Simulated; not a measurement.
ReW12S26 (cell with a defect)

Input file:

```
crystal:
  lattice:
    - [6.3754946469, 1.8404467753, -7.4744493329]
    - [-1.5938736617, -6.4415637136, -7.4744493329]
    - [-4.7816209852, 4.6011169382, -7.4744493329]
  atoms:
    - { symbol: Re, position: [0.3110642391, 0.9088180977, 0.7790577593], spin: 3.0 }
    - { symbol: W, position: [0.6129693686, 0.8463087057, 0.539517284] }
    - { symbol: W, position: [0.2318305461, 0.6905282651, 0.0765225951] }
    - { symbol: W, position: [0.5368275958, 0.6140725324, 0.8479152697] }
    - { symbol: W, position: [0.152336758, 0.4623538117, 0.3840863939] }
    - { symbol: W, position: [0.0748434878, 0.2357194238, 0.6883330075] }
    - { symbol: W, position: [0.9218232849, 0.7692608366, 0.307673855] }
    - { symbol: W, position: [0.8446953456, 0.5377740169, 0.6162441902] }
    - { symbol: W, position: [0.4615786181, 0.3823972384, 0.1548275276] }
    - { symbol: W, position: [0.7697347736, 0.3065274729, 0.9225348687] }
    - { symbol: W, position: [0.3824081886, 0.1585497595, 0.4578959113] }
    - { symbol: W, position: [1.0011643621, 0.9990402652, 0.9987366734] }
    - { symbol: W, position: [0.6918784537, 0.0763007002, 0.2306184786] }
    - { symbol: S, position: [0.9024775061, 0.5203049604, 0.365723007] }
    - { symbol: S, position: [0.2116333697, 0.4417187927, 0.1352122334] }
    - { symbol: S, position: [0.825402468, 0.2883687956, 0.6730592999] }
    - { symbol: S, position: [0.1334910587, 0.2137524166, 0.4409146983] }
    - { symbol: S, position: [0.7518035557, 0.056723439, 0.9804473393] }
    - { symbol: S, position: [0.671574545, 0.8273117554, 0.28997752] }
    - { symbol: S, position: [0.519824421, 0.3639884107, 0.9051674672] }
    - { symbol: S, position: [0.4426430426, 0.1332591171, 0.2108755417] }
    - { symbol: S, position: [0.0643282055, 0.9808258279, 0.7483562997] }
    - { symbol: S, position: [0.3616423092, 0.9064318786, 0.5252374855] }
    - { symbol: S, position: [0.9810484711, 0.7500918903, 0.0577608583] }
    - { symbol: S, position: [0.5950222968, 0.5966209742, 0.5970433697] }
    - { symbol: S, position: [0.2882962126, 0.6666453148, 0.8293796383] }
    - { symbol: S, position: [0.0425903624, 0.6604436412, 0.5059213093] }
    - { symbol: S, position: [0.3517993124, 0.5818210177, 0.2754415595] }
    - { symbol: S, position: [0.9666226382, 0.429801504, 0.8143363016] }
    - { symbol: S, position: [0.2739445631, 0.3542856049, 0.5813013489] }
    - { symbol: S, position: [0.8916156344, 0.1967058684, 0.1203892266] }
    - { symbol: S, position: [0.8115397205, 0.9671985781, 0.4299239656] }
    - { symbol: S, position: [0.6597031489, 0.5038601777, 0.0450409081] }
    - { symbol: S, position: [0.5840429402, 0.2746119681, 0.3521977744] }
    - { symbol: S, position: [0.2012721231, 0.1178461639, 0.8853309935] }
    - { symbol: S, position: [0.4988291602, 0.0434236148, 0.6622156694] }
    - { symbol: S, position: [0.1209707188, 0.8899806698, 0.1978747542] }
    - { symbol: S, position: [0.7351517334, 0.7366232503, 0.7370469727] }
    - { symbol: S, position: [0.4314225916, 0.8095942265, 0.9724700693] }
  host:
    lattice:
      - [1.5938736617, 0.9202233877, 7.4744493329]
      - [-1.5938736617, 0.9202233877, 7.4744493329]
      - [0.0, -1.8404467753, 7.4744493329]
    atoms:
      - { symbol: W, position: [0.0006774492, 0.0006774492, 0.0006774492] }
      - { symbol: S, position: [0.4040742707, 0.4040742707, 0.4040742707] }
      - { symbol: S, position: [0.2639482801, 0.2639482801, 0.2639482801] }
basis:
  ecutwfc: 420
  xc_grid: 2
kpoints:
  mp_grid: { grid: [2, 2, 2], shift: [0.5, 0.5, 0.5] }
hamiltonian:
  xc: pbe
scf:
  occupations: { method: gaussian, width: 0.01 }
output:
  forces: true
  stress: false
  eigenvalues: true
  populations: true
  charged_corrections:
    defect_position: [0.30701486, 0.92239947, 0.76855332]
    epsilon: [[11.5894, 0.0, 0.0], [0.0, 11.5894, 0.0], [0.0, 0.0, 3.2072]]
  write_density: true
  write_potential: true
  elf: true
  volumetric_format: npy
magnetization:
  spin_polarized: true
relax:
  adjacent_minimum: "off"
  f_tol: 0.025
  max_steps: 45
```

Launched as:

```sh
dft run input.yaml --threads 4 --pin off --max-ram 10240MiB --backend cpu --events-out ev --progress --plain --runs-dir out
```

Spin-polarised.

The calculation used DFT PBE, scalar-relativistic, plane waves, PAW.

What can the converged valence pseudo-density, electron localisation function and spin density tell about the bonding?

Re–S (2.37 Å): ρ at the midpoint is about 0.67 e/Å³; the ELF peaks at about 0.85 in the valence shell of S, 0.8 Å from its nucleus, and is about 0.45 at the midpoint.
W–S (2.41 Å): ρ is about 0.62 e/Å³ halfway; the ELF peaks at about 0.85 in the valence shell of S, 0.8 Å from its nucleus, and is about 0.50 at the midpoint.
Re–S (2.42 Å): ρ is about 0.63 e/Å³ halfway; the ELF peaks at about 0.85 in the valence shell of S, 0.8 Å from its nucleus, and is about 0.50 at the midpoint.
The largest spin moments sit on Re: +0.3 μB in one cell of 39 atoms, with smaller moments on other sites: W (up to +0.10 μB): with much of the spin spread outside that site. The cell of the calculation (39 atoms) carries 1.0 μB of net spin moment.

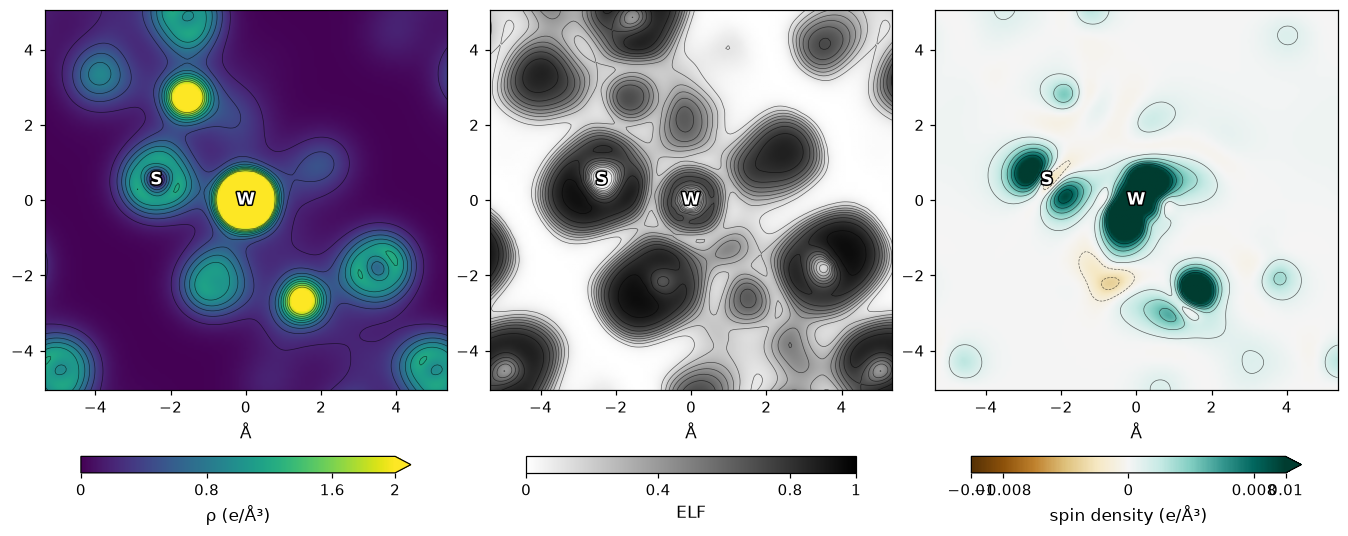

Computed valence pseudo-density, electron localisation function and spin density on the (100) plane of the calculation cell, in this order. Atoms just off the plane (W, 0.7 Å away and S, 0.3 Å away) can leave unmarked features too.

Cost: the PBE relaxation behind this (39 atoms in its input) took 73 s of wall time on 4 threads of AMD EPYC 9R45 (Zen 5), with a peak memory of 3.8 GiB. The machine was shared with other jobs. The program was a development build.
